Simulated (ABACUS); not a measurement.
**A series of single points on Sn**

System: Sn (Fd-3m, 2 atoms in the cell).
Method: Kohn-Sham DFT of a periodic cell, PBE, PseudoDojo NC SR 0.4.1 PBE standard, no spin polarisation (ABACUS 3.10.1).

The 7 runs differ only in the geometry, by an even scaling of the cell at fixed fractional positions. The structure derives from an entry of the Crystallography Open Database.

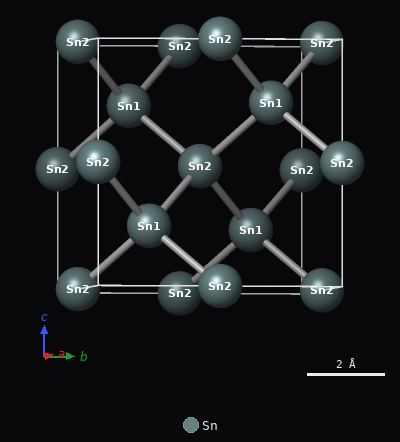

Figure 1. The structure of run 4 (ball-and-stick view of the cell 4 times as large as that of the calculation, set on its symmetry axes, seen at an oblique angle; atoms are numbered from 1 in the order of the input).

**Input file of run 4**
```
INPUT_PARAMETERS
suffix              Sn
calculation         scf
basis_type          lcao
pseudo_dir          ./
orbital_dir         ./
symmetry            1
dft_functional      pbe
ecutwfc             100
pseudo_rcut         10
nspin               1
nbands              18
ks_solver           genelpa
smearing_method     fd
smearing_sigma      0.00367493
scf_thr             1e-07
scf_nmax            100
mixing_type         broyden
mixing_beta         0.7
cal_force           1
cal_stress          1
out_mul             1
```

**File STRU of run 4**
```
ATOMIC_SPECIES
Sn 118.7100 Sn.upf

NUMERICAL_ORBITAL
Sn_confined-atom_8au_2s2p2d.orb

LATTICE_CONSTANT
1.8897261246

LATTICE_VECTORS
0.0000000000 3.2333428000 3.2333428000
3.2333428000 0.0000000000 3.2333428000
3.2333428000 3.2333428000 0.0000000000

ATOMIC_POSITIONS
Direct

Sn
0.0
2
0.7500000000 0.7500000000 0.7500000000 1 1 1
0.5000000000 0.5000000000 0.5000000000 1 1 1
```

**File KPT of run 4**
```
K_POINTS
0
Gamma
7 7 7 0 0 0
```

Command:
```bash
OMP_NUM_THREADS=1 mpirun -np 4 abacus > log
```

Run 6 differs from it as follows:
```diff
-0.0000000000 3.2333428000 3.2333428000
-3.2333428000 0.0000000000 3.2333428000
-3.2333428000 3.2333428000 0.0000000000
+0.0000000000 3.2758916636 3.2758916636
+3.2758916636 0.0000000000 3.2758916636
+3.2758916636 3.2758916636 0.0000000000
```

**Results, with one run withheld**

| run | volume per atom (Å³) | free energy per atom, from the lowest run given (meV) | pressure (GPa) |
| --- | --- | --- | --- |
| 1 | 31.775 | 119.01 | 8.58 |
| 2 | 32.451 | 85.97 | 7.08 |
| 3 | 33.127 | 59.05 | 5.73 |
| 4 | 33.803 | 37.58 | 4.51 |
| 5 | 34.479 | 20.79 | 3.42 |
| 6 | 35.155 | ? | ? |
| 7 | 35.831 | 0.00 | 1.58 |

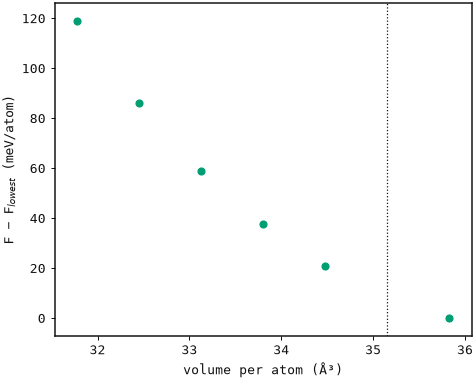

Figure 2. Free energy per atom of the runs given; the dotted line marks run 6.

Estimate the energy of run 6 from the others.

A cubic polynomial in V^(−2/3) (the Birch–Murnaghan form), fitted to the 6 runs given, misses them by at most 0.06 meV per atom. With x = V^(−2/3) − 0.09616 Å⁻², it reads F = 45.426 + 16231 x + 1.302e+06 x² + 6.8269e+06 x³ (meV per atom). At run 6 it gives 8.47 meV per atom, and the run itself gives 8.41. The slope of the fit gives a pressure −dF/dV of 2.45 GPa there, and the run prints 2.45 GPa. The fit has no minimum inside this range.

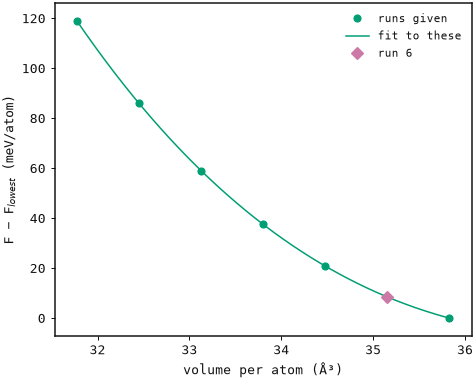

Figure 3. The fit and the withheld run.

**Some lines of the output (run 6)**
```
[...]
                             Volume (A^3) = 70.3102
 E_Fermi        0.5492271629         7.4726189119
 E_Fermi        0.5559931188         7.5646744646
 E_Fermi        0.5619885707         7.6462467724
 E_Fermi        0.5632589115         7.6635306458
 E_Fermi        0.5637232556         7.6698483707
 E_Fermi        0.5637465854         7.6701657898
 E_Fermi        0.5637425960         7.6701115115
 E_KS(sigma->0) -315.2161080449      -4288.7351707939
 E_Fermi        0.5637426973         7.6701128890
 final etot is -4288.7362393 eV
 EFERMI = 7.670112889 eV
 TOTAL-PRESSURE: 24.492915 KBAR
 !FINAL_ETOT_IS -4288.7362393177627382 eV
```

Notes: Points of doubt noted for this run: home made orbitals.

Wall time of the runs with 2 atoms in the input: PBE equation of state (6 runs), 4.6 to 5.5 s each; PBE single point, 5.3 s. They ran on 4 MPI ranks of AMD EPYC 7B13 (Zen 3). This isn't a like-for-like benchmark. The hosts were shared with other jobs, which can slow a run.
